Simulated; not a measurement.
# AgSnSe2: varying the input

Aim: change settings of a sound input for AgSnSe2 at random, sound and unsound, see how each run ends, and step back from each failure until it runs.

Computed with an electronic-structure code (DFT PBE, scalar-relativistic, plane waves, PAW for the reference; the trials change it, as their inputs show, unless a step's input says otherwise).

1 further run of the same task is left out (it didn't finish).

## 1. The system as given

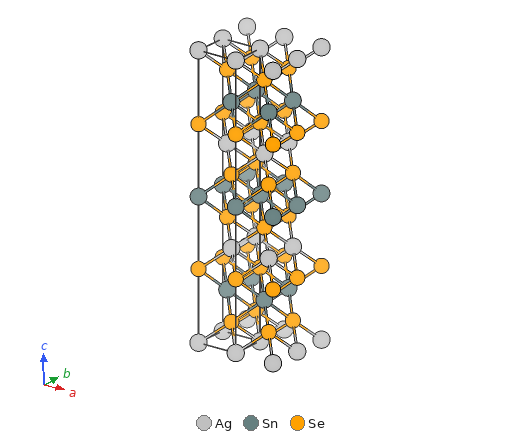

Start, viewed slightly off an axis; silver light grey, tin teal, selenium orange. 2×2×1 cells are drawn. Atoms on the faces are drawn again on the opposite ones. The cell drawn here is the conventional one.

As a file:

```cif
data_structure
_symmetry_space_group_name_H-M 'P 1'
_symmetry_Int_Tables_number 1
_cell_length_a 6.9164
_cell_length_b 6.9164
_cell_length_c 6.9164
_cell_angle_alpha 34.017
_cell_angle_beta 34.017
_cell_angle_gamma 34.017
_cell_volume 92.31
loop_
_atom_site_label
_atom_site_type_symbol
_atom_site_fract_x
_atom_site_fract_y
_atom_site_fract_z
_atom_site_occupancy
Ag1 Ag 0.00000 0.00000 0.00000 1
Sn1 Sn 0.50000 0.50000 0.50000 1
Se1 Se 0.74772 0.74772 0.74772 1
Se2 Se 0.25228 0.25228 0.25228 1
```

Source of the structure: the Materials Project (structure only). It is taken as it stands there.

## 2. The reference run

Contents of input.yaml:

```yaml
crystal:
  lattice:
    - [2.0231592655, 1.1680715465, 6.5099232625]
    - [-2.0231592655, 1.1680715465, 6.5099232625]
    - [0.0, -2.3361430931, 6.5099232625]
  atoms:
    - { symbol: Ag, position: [0.0, 0.0, 0.0] }
    - { symbol: Sn, position: [0.5, 0.5, 0.5] }
    - { symbol: Se, position: [0.74771884, 0.74771884, 0.74771884] }
    - { symbol: Se, position: [0.25228116, 0.25228116, 0.25228116] }
basis:
  ecutwfc: 420
kpoints:
  mp_grid: { grid: [6, 6, 6] }
hamiltonian:
  xc: pbe
scf:
  occupations: { method: gaussian, width: 0.1 }
output:
  forces: true
  stress: true
  eigenvalues: true
```

Command:

```console
$ dft run input.yaml --threads 1 --pin off --max-ram 1331MiB --backend cpu --events-out ev --progress --plain --runs-dir out
```

The program printed, shortened:

```text
Warning: RAYON_NUM_THREADS=1 ignored (pool sized by the plan → 1); use --threads N
[...]
Pseudopotentials: kind: paw
Pseudopotential: Ag, paw, valence charge 19, recommended cutoff 420 eV (normal), Ag.paw
Pseudopotential: Sn, paw, valence charge 14, recommended cutoff 420 eV (normal), Sn.paw
Pseudopotential: Se, paw, valence charge 16, recommended cutoff 420 eV (normal), Se.paw
Functional definition: PBE
[...]
Crystal: 4 atoms, lattice volume = 92.305 Å³
Basis set: ecut = 420 eV, 1803 PW (Γ), FFT grids on a1−a3, a2−a3, a3, exchange–correlation on 60×60×96 points (8 copies of the dense FFT grid, shifted against one another)
Bands: 39, of which v1, the nominal top of the filled ones, is band 33 counted from 1 (32 counted from 0)
Symmetry: 12 space group operations
Space group: R-3m (ITA 166), of the structure as read, at distance tolerance 4.5e-5 Å
k-points: 32 of 216
[...]
SCF iter   1: F=—  HF=-24554.073926 eV  |F-HF|=—  |Δ(HF+E_count)|=         —  Δρ=1.84e-3  dr2=1.24e-2  ethr=1.77e-3  ⟨swp⟩=6.9  Hψ=4692  notcnv=0
[...]
SCF iter   6: F=-24554.071199 eV  HF=-24554.071199 eV  |F-HF|=6.53e-9  |Δ(HF+E_count)|=   2.22e-7  Δρ=5.34e-6  dr2=1.85e-8  ethr=1.54e-10  ⟨swp⟩=7.4  Hψ=6010  notcnv=0
[...]
SCF converged after 6 iterations
Free energy (F): -24554.071199 eV
[...]
E sigma→0 (E₀):  -24554.068142 eV
Entropy (-TS):   -0.006114 eV (-1.529 meV/atom)
Fermi energy:    10.880991 eV
[...]
--- Forces (eV/Å), atoms counted from 1 ---
  atom   1  Ag    -0.00000000     0.00000000     0.00000000
  atom   2  Sn     0.00000000     0.00000000    -0.00000000
  atom   3  Se    -0.00000000     0.00000000    -0.08231385
  atom   4  Se     0.00000000    -0.00000000     0.08231385
[...]
--- Stress (GPa, compression-positive) ---
        1.351862       0.000000       0.000000
        0.000000       1.351862      -0.000000
        0.000000      -0.000000       1.686938
  P = ⅓ Tr σ = 1.4636 GPa (14.636 kbar)
--- Band table (eV; the first three rows and the last of 32) ---
[...]
```

It took 13 s on 1 thread of an x86-64 CPU, shared host; peak memory 0.45 GiB.

Result: -6138.5170 eV/atom at zero smearing, pressure 1.46 GPa, largest force 0.082 eV/Å and no gap on the mesh.

Settings here are deliberately varied, not converged. Energies are extrapolated to zero smearing. Many trials also carry a cap on SCF cycles, which stays when other changes are undone.

## 3. Trial 1

Changes to input.yaml since step 2:

```diff
@@ -13,3 +13,3 @@
 kpoints:
-  mp_grid: { grid: [6, 6, 6] }
+  mp_grid: { grid: [7, 1, 7] }
 hamiltonian:
```

Command:

```console
$ dft run input.yaml --threads 1 --pin off --max-ram 1331MiB --backend cpu --events-out ev --progress --plain --runs-dir out
```

The program printed, shortened:

```text
Warning: crystal.symmetry: narrowed to the stabiliser of the k-point mesh — unitary ops 12 → 4; excluded 8 operations that carry a point of the 7×1×7 mesh (shift [0, 0, 0]) off the mesh (the run samples exactly the mesh kpoints.mp_grid names, as under crystal.symmetry.detect: false, and [...]
Warning: RAYON_NUM_THREADS=1 ignored (pool sized by the plan → 1); use --threads N
[...]
Pseudopotentials: kind: paw
Pseudopotential: Ag, paw, valence charge 19, recommended cutoff 420 eV (normal), Ag.paw
Pseudopotential: Sn, paw, valence charge 14, recommended cutoff 420 eV (normal), Sn.paw
Pseudopotential: Se, paw, valence charge 16, recommended cutoff 420 eV (normal), Se.paw
Functional definition: PBE
[...]
Crystal: 4 atoms, lattice volume = 92.305 Å³
Basis set: ecut = 420 eV, 1803 PW (Γ), FFT grids on a1−a3, a2−a3, a3, exchange–correlation on 60×60×96 points (8 copies of the dense FFT grid, shifted against one another)
Bands: 39, of which v1, the nominal top of the filled ones, is band 33 counted from 1 (32 counted from 0)
Symmetry: 4 space group operations
k-points: 16 of 49
[...]
SCF iter   1: F=—  HF=-24554.042966 eV  |F-HF|=—  |Δ(HF+E_count)|=         —  Δρ=3.57e-3  dr2=1.65e-2  ethr=1.77e-3  ⟨swp⟩=6.8  Hψ=2330  notcnv=0
[...]
SCF iter   7: F=-24554.038373 eV  HF=-24554.038373 eV  |F-HF|=2.91e-8  |Δ(HF+E_count)|=   1.51e-8  Δρ=5.08e-6  dr2=3.97e-8  ethr=1.54e-10  ⟨swp⟩=9.4  Hψ=2769  notcnv=0
[...]
SCF converged after 7 iterations
Free energy (F): -24554.038373 eV
[...]
E sigma→0 (E₀):  -24554.031523 eV
Entropy (-TS):   -0.013700 eV (-3.425 meV/atom)
Fermi energy:    11.031789 eV
[...]
--- Forces (eV/Å), atoms counted from 1 ---
  atom   1  Ag    -0.00000000     0.00000000    -0.00000000
  atom   2  Sn     0.00000000     0.00000000     0.00000000
  atom   3  Se     0.13128655    -0.07579833    -0.13455392
  atom   4  Se    -0.13128655     0.07579833     0.13455392
[...]
--- Stress (GPa, compression-positive) ---
        2.059678       1.592587       1.564887
        1.592587       3.898639      -0.903488
        1.564887      -0.903488      -0.130905
  P = ⅓ Tr σ = 1.9425 GPa (19.425 kbar)
--- Band table (eV; the first three rows and the last of 16) ---
[...]
```

It took 8.2 s on 1 thread of an x86-64 CPU, shared host; peak memory 0.41 GiB.

The run converges in 7 SCF iterations on 16 irreducible k-points: energy 9.15 meV per atom above the reference, pressure 1.94 GPa, largest force 0.203 eV/Å, no gap on the mesh. It warns that the mesh lowers the symmetry.

## 4. Trial 2

Changes to input.yaml since step 2:

```diff
@@ -9,5 +9,5 @@
     - { symbol: Se, position: [0.74771884, 0.74771884, 0.74771884] }
-    - { symbol: Se, position: [0.25228116, 0.25228116, 0.25228116] }
+    - { symbol: Se, position: [0.25228116, 0.25228116, 0.25228116], spin: 2.0 }
 basis:
-  ecutwfc: 420
+  ecutwfc: 30
 kpoints:
@@ -18,2 +18,5 @@
   occupations: { method: gaussian, width: 0.1 }
+  lower_state_search: "off"
+  n_extra_bands: 0
+  max_iter: 99
 output:
@@ -22 +25,4 @@
   eigenvalues: true
+  populations: true
+magnetization:
+  spin_polarized: true
```

Command:

```console
$ dft run input.yaml --threads 1 --pin off --max-ram 1331MiB --backend cpu --events-out ev --progress --plain --runs-dir out
```

The program printed:

```text
Error: inconsistent input (scf.n_extra_bands, basis.ecutwfc, kpoints): n_bands = 33 exceeds the smallest per-k basis n_pw = 29 (k-point 0, counted from 0 among those solved) — raise basis.ecutwfc
```

Wall time 0.47 s (1 thread, shared host); peak memory 0.09 GiB.

The program refuses the input.

## 5. Trial 2, with the band count set back

Changes to input.yaml since step 4:

```diff
@@ -19,3 +19,2 @@
   lower_state_search: "off"
-  n_extra_bands: 0
   max_iter: 99
```

Command:

```console
$ dft run input.yaml --threads 1 --pin off --max-ram 1331MiB --backend cpu --events-out ev --progress --plain --runs-dir out
```

The program printed:

```text
Error: inconsistent input (basis.ecutwfc, kpoints): the smallest per-k basis holds n_pw = 29 plane waves (k-point 0, counted from 0 among those solved) but the deck needs at least 34 band(s) per channel, and no run solves more bands than the smallest per-k basis has plane waves; raise basis.ecutwfc until the smallest per-k basis, which caps the automatic band count, holds at least 34 plane waves
```

Run time: 0.32 s. Hardware: 1 thread, shared host; peak memory 0.09 GiB.

The program refuses the input.

## 6. Trial 2, with the wavefunction cutoff set back

Changes to input.yaml since step 5:

```diff
@@ -11,3 +11,3 @@
 basis:
-  ecutwfc: 30
+  ecutwfc: 420
 kpoints:
```

Command:

```console
$ dft run input.yaml --threads 1 --pin off --max-ram 1331MiB --backend cpu --events-out ev --progress --plain --runs-dir out
```

The program printed:

```text
Warning: RAYON_NUM_THREADS=1 ignored (pool sized by the plan → 1); use --threads N
basis.fft_grid_basis auto: the FFT boxes are laid along the combinations [[1, 0, -1], [0, 1, -1], [0, 0, 1]] of the cell's own vectors, 4.046, 4.046 and 6.916 Å long. The dense box has 30×30×48 points. Along the cell's own vectors, as sized, it would have 48×48×48, 2.56 times as many. Of the 6 symmetry operations that the crystal satisfies within crystal.symmetry.tolerance (time reversal apart; of a slab, those that keep its plane) the dense box along the cell's own vectors carries 6, and the one as laid loses 4 of those. basis.fft_grid_basis: typed keeps the cell's own vectors: state it where this run's energies or levels are differenced outside the engine with another run's, or held beside a run that keeps those vectors.
Engine: dft, x86_64-unknown-linux-gnu
Pseudopotentials: kind: paw
Pseudopotential: Ag, paw, valence charge 19, recommended cutoff 420 eV (normal), Ag.paw
Pseudopotential: Sn, paw, valence charge 14, recommended cutoff 420 eV (normal), Sn.paw
Pseudopotential: Se, paw, valence charge 16, recommended cutoff 420 eV (normal), Se.paw
Functional definition: PBE
  parameter kappa = 0.804
  parameter beta = 0.06672455060314922
  exchange = pbe_x(kappa = kappa, mu = beta*pi^2/3)
  correlation = pbe_c(beta = beta)
Crystal: 4 atoms, lattice volume = 92.305 Å³
Basis set: ecut = 420 eV, 1803 PW (Γ), FFT grids on a1−a3, a2−a3, a3, exchange–correlation on 60×60×96 points (8 copies of the dense FFT grid, shifted against one another)
Bands: 41, of which v1, the nominal top of the filled ones, is band 33 counted from 1 (32 counted from 0)
Symmetry: 6 space group operations
Space group: R3m (ITA 160), of the structure as read, at distance tolerance 4.5e-5 Å
Magnetic group: BNS 160.65 (UNI 1295), of the structure as read, at distance tolerance 4.5e-5 Å
k-points: 32 of 216 (time reversal used)
Non-local potential: Ag, projectors of the file, l = 0: 3, l = 1: 2, l = 2: 2, l = 3: 1
Non-local potential: Sn, projectors of the file, l = 0: 2, l = 1: 2, l = 2: 2, l = 3: 2
Non-local potential: Se, projectors of the file, l = 0: 2, l = 1: 2, l = 2: 3, l = 3: 1
PAW form: soft (Blöchl's): semilocal exchange-correlation on the pseudo side does not see the compensation charge
PAW one-centre angular grid: Ag, 590 points (default); XC on 64 Gauss nodes
PAW one-centre angular grid: Sn, 590 points (default); XC on 64 Gauss nodes
PAW one-centre angular grid: Se, 590 points (default); XC on 64 Gauss nodes
Initial density: superposition of atomic densities (chi_scale 0.1, normalization cell)
Starting moments: Σ|m| = 2 μB on 1 of 4 sites
Initial wavefunctions: pseudopotential atomic-orbital guess
Functional: x = pbe(κ = 0.804, μ = 0.2195149727645171), c = pbe(β = 0.06672455060314922)
iter 1 solved again at ethr=2.78e-3 eV; its pass at ethr=3.10e-3 eV (dr2=1.81e0 eV) is discarded
SCF iter   1: F=—  HF=-24553.837440 eV  |F-HF|=—  |Δ(HF+E_count)|=         —  Δρ=8.39e-2 (↑8.39e-2 ↓8.39e-2)  dr2=1.81e0  dr2_m=5.71e0  M=0.121 μB ∫|m|=0.193 μB  β_m=0.30  ethr=2.78e-3  ⟨swp⟩=1.0  Hψ=13327  notcnv=0
preconditioner: auto → Kerker (q_TF=auto, 2.573 Å⁻¹)  [metal: Δε(μ)=0.012 eV  Ē_g=14.223 eV  σ=0.100 eV  W_gap=0.07  n_scr=28 (ndim 8)  ℏωp=23.5 eV  f_vac=0.000  D(μ)=1.30/eV (n_scr^D=2)]
spin=Collinear: Kerker preconditioning applied to the charge; magnetization (m = ρ↑ − ρ↓) channel mixes plain (no charge-response kernel on spin).
SCF iter   2: F=—  HF=-24553.909391 eV  |F-HF|=—  |Δ(HF+E_count)|=   7.20e-2  Δρ=5.88e-2 (↑5.84e-2 ↓5.88e-2)  dr2=7.38e-1  dr2_m=2.82e0  M=0.094 μB ∫|m|=0.152 μB  β_m=0.30  ethr=2.78e-3  ⟨swp⟩=2.0  Hψ=3117  notcnv=0
SCF iter   3: F=—  HF=-24553.913803 eV  |F-HF|=—  |Δ(HF+E_count)|=   4.41e-3  Δρ=4.12e-2 (↑4.04e-2 ↓4.12e-2)  dr2=1.03e-1  dr2_m=1.39e0  M=0.074 μB ∫|m|=0.122 μB  β_m=0.30  ethr=1.13e-3  ⟨swp⟩=2.3  Hψ=3989  notcnv=0  defer=168
SCF iter   4: F=—  HF=-24553.979034 eV  |F-HF|=—  |Δ(HF+E_count)|=   6.52e-2  Δρ=2.88e-2 (↑2.81e-2 ↓2.88e-2)  dr2=4.95e-3  dr2_m=6.83e-1  M=0.055 μB ∫|m|=0.095 μB  β_m=0.30  ethr=1.59e-4  ⟨swp⟩=2.0  Hψ=4848  notcnv=0  defer=168
SCF iter   5: F=—  HF=-24554.023697 eV  |F-HF|=—  |Δ(HF+E_count)|=   4.47e-2  Δρ=2.02e-2 (↑1.98e-2 ↓2.02e-2)  dr2=1.82e-3  dr2_m=3.37e-1  M=0.042 μB ∫|m|=0.074 μB  β_m=0.30  ethr=7.61e-6  ⟨swp⟩=2.3  Hψ=4059  notcnv=0  defer=168
SCF iter   6: F=—  HF=-24554.046994 eV  |F-HF|=—  |Δ(HF+E_count)|=   2.33e-2  Δρ=1.41e-2 (↑1.41e-2 ↓1.40e-2)  dr2=1.73e-4  dr2_m=1.66e-1  M=0.032 μB ∫|m|=0.058 μB  β_m=0.30  ethr=2.80e-6  ⟨swp⟩=2.0  Hψ=4157  notcnv=0  defer=168
SCF iter   7: F=—  HF=-24554.058591 eV  |F-HF|=—  |Δ(HF+E_count)|=   1.16e-2  Δρ=9.90e-3 (↑9.90e-3 ↓9.81e-3)  dr2=5.23e-5  dr2_m=8.22e-2  M=0.024 μB ∫|m|=0.046 μB  β_m=0.30  ethr=2.66e-7  ⟨swp⟩=2.0  Hψ=4483  notcnv=0  defer=168
Mixer restart at iter 7: flushing history
spin-set hold released at iteration 7 (site moments contracting): the magnetisation degrees of freedom join the quasi-Newton model from the next iteration; the mixer history was flushed
SCF iter   8: F=—  HF=-24554.064560 eV  |F-HF|=—  |Δ(HF+E_count)|=   5.97e-3  Δρ=6.97e-3 (↑6.97e-3 ↓6.90e-3)  dr2=3.22e-5  dr2_m=4.07e-2  M=0.018 μB ∫|m|=0.036 μB  β_m=0.65  ethr=8.05e-8  ⟨swp⟩=2.0  Hψ=4260  notcnv=0  defer=168
SCF iter   9: F=—  HF=-24554.071143 eV  |F-HF|=—  |Δ(HF+E_count)|=   6.58e-3  Δρ=2.28e-4 (↑2.25e-4 ↓2.28e-4)  dr2=6.56e-6  dr2_m=4.25e-5  M=0.002 μB ∫|m|=0.007 μB  β_m=0.82  ethr=4.95e-8  ⟨swp⟩=3.0  Hψ=5014  notcnv=0  defer=168
SCF iter  10: F=—  HF=-24554.071189 eV  |F-HF|=—  |Δ(HF+E_count)|=   4.62e-5  Δρ=8.45e-5 (↑8.11e-5 ↓8.45e-5)  dr2=2.48e-6  dr2_m=5.50e-6  M=0.001 μB ∫|m|=0.003 μB  β_m=0.91  ethr=1.01e-8  ⟨swp⟩=2.2  Hψ=4305  notcnv=0  defer=168
SCF iter  11: F=—  HF=-24554.071199 eV  |F-HF|=—  |Δ(HF+E_count)|=   9.95e-6  Δρ=1.85e-5 (↑1.71e-5 ↓1.85e-5)  dr2=1.29e-6  dr2_m=7.10e-8  M=0.000 μB ∫|m|=0.000 μB  β_m=0.82  ethr=3.82e-9  ⟨swp⟩=2.0  Hψ=4486  notcnv=0  defer=168
SCF iter  12: F=—  HF=-24554.071199 eV  |F-HF|=—  |Δ(HF+E_count)|=   2.43e-8  Δρ=6.54e-6 (↑6.41e-6 ↓6.54e-6)  dr2=3.24e-7  dr2_m=7.13e-9  M=0.000 μB ∫|m|=0.000 μB  β_m=0.91  ethr=1.99e-9  ⟨swp⟩=2.0  Hψ=4477  notcnv=0  defer=168
```

It took 45 s on 1 thread of an x86-64 CPU, shared host.

It was stopped at the time limit.

The trial was not followed further.

## 7. Trial 3

Changes to input.yaml since step 2:

```diff
@@ -11,9 +11,11 @@
 basis:
-  ecutwfc: 420
+  ecutwfc: 500
 kpoints:
-  mp_grid: { grid: [6, 6, 6] }
+  mp_grid: { grid: [3, 3, 3] }
 hamiltonian:
-  xc: pbe
+  xc: r2scan
 scf:
-  occupations: { method: gaussian, width: 0.1 }
+  occupations: { method: fixed }
+  n_extra_bands: 1
+  max_iter: 77
 output:
```

Command:

```console
$ dft run input.yaml --threads 1 --pin off --max-ram 1331MiB --backend cpu --events-out ev --progress --plain --runs-dir out
```

The program printed:

```text
Error: inconsistent input (scf.occupations.method, magnetization): a σ = 0 step fill (method: fixed, or a smearing width below the step floor) cannot realise an odd electron count (65) without a locked total moment — the per-k integer fill puts the same N_el/2 bands in each spin channel; set magnetization.spin_polarized: true with magnetization.spin_locking.lock_magnetization: hard and an odd magnetization.initial_magnetization (the unpaired electron then fills one channel), or use a smearing method with a finite width, such as fermi_dirac
```

Run time: 0.75 s. Hardware: 1 thread, shared host; peak memory 0.09 GiB.

The program refuses the input.

## 8. Trial 3, with the occupations set back

Changes to input.yaml since step 7:

```diff
@@ -17,3 +17,3 @@
 scf:
-  occupations: { method: fixed }
+  occupations: { method: gaussian, width: 0.1 }
   n_extra_bands: 1
```

Command:

```console
$ dft run input.yaml --threads 1 --pin off --max-ram 1331MiB --backend cpu --events-out ev --progress --plain --runs-dir out
```

The program printed, shortened:

```text
[...]
SCF converged after 7 iterations
Free energy (F): -24600.011610 eV
[...]
E sigma→0 (E₀):  -24600.009200 eV
Entropy (-TS):   -0.004819 eV (-1.205 meV/atom)
Fermi energy:    10.637666 eV
[...]
--- Forces (eV/Å), atoms counted from 1 ---
  atom   1  Ag    -0.00000000     0.00000000     0.00000000
  atom   2  Sn     0.00000000     0.00000000    -0.00000000
  atom   3  Se    -0.00000000    -0.00000000     0.31164581
  atom   4  Se     0.00000000     0.00000000    -0.31164581
[...]
--- Stress (GPa, compression-positive) ---
        1.000260       0.000000       0.000000
        0.000000       1.000260       0.000000
        0.000000       0.000000      -2.158273
  P = ⅓ Tr σ = -0.0526 GPa (-0.526 kbar)
--- Band table (eV; the first three rows and the last of 6) ---
[...]
```

Wall time 12 s (1 thread of an x86-64 CPU, shared host); peak memory 0.57 GiB.

The run converges in 7 SCF iterations on 6 irreducible k-points: pressure -0.05 GPa, largest force 0.312 eV/Å, no gap on the mesh.

## 9. Trial 4

Changes to input.yaml since step 2:

```diff
@@ -18,2 +18,5 @@
   occupations: { method: gaussian, width: 0.1 }
+  n_extra_bands: -2
+  convergence: { dr2_threshold: "1e-4 eV" }
+  max_iter: 85
 output:
```

Command:

```console
$ dft run input.yaml --threads 1 --pin off --max-ram 1331MiB --backend cpu --events-out ev --progress --plain --runs-dir out
```

The program printed:

```text
Error: YAML parse error: error: line 19 column 18: invalid u64
  --> <input>:19:18
   |
17 | scf:
18 |   occupations: { method: gaussian, width: 0.1 }
19 |   n_extra_bands: -2
   |                  ^ invalid u64
20 |   convergence: { dr2_threshold: "1e-4 eV" }
21 |   max_iter: 85
   |
```

It took 0.05 s on 1 thread, shared host; peak memory 0.05 GiB.

The program refuses the input.

[end of part 1 of 2]
